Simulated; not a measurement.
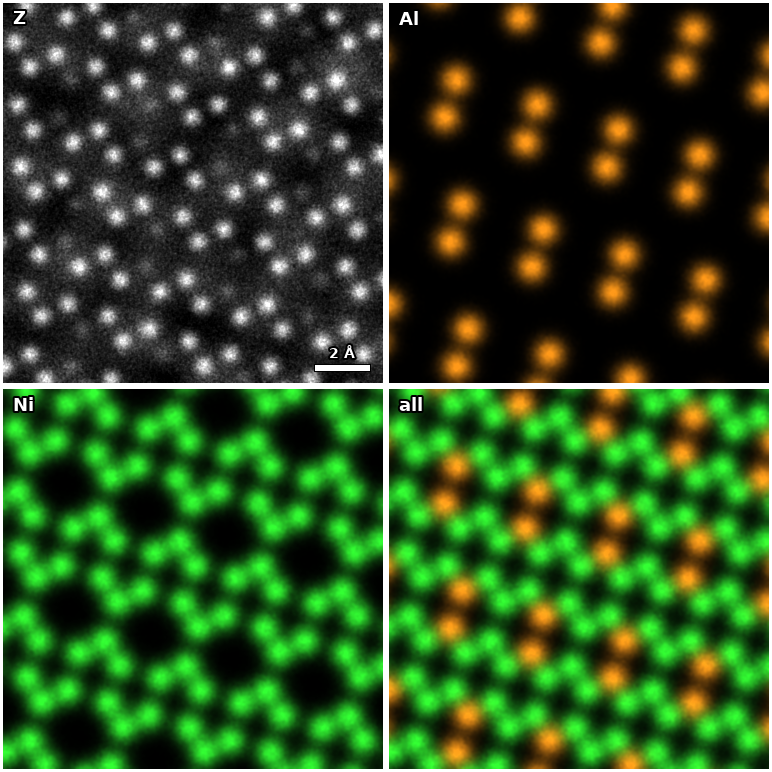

A crystal along [101]. Panel Z: Simulation: incoherent imaging, intensity Z^1.8 per atom, probe width 0.50 Å, thin sample. The probe carries 25 % of its weight in a tail 2.5 times as wide. Shot noise and the speckle of an amorphous layer were added. The other panels are simulated element maps (the number of atoms of one element along the beam, blurred by 0.9 Å, with counting noise; each on its own scale, no channelling); the last overlays them.

Which columns does each element occupy?

Answer. The projected cell (3.18 × 4.67 Å, 110°) holds 8 columns: 6 of Ni and 2 of Al. No column is shared by two of the mapped elements. The brightest columns of the Z-contrast image hold Ni.

The crystal is AlNi3 (P6_3/mmc, No. 194). Structure used: the geometry relaxed with DFT PBE, scalar-relativistic, plane waves, PAW.

Cost: the PBE cell relaxation behind this (8 atoms in its input) took 9 min of wall time on one thread (processor not recorded). The program was a development build.
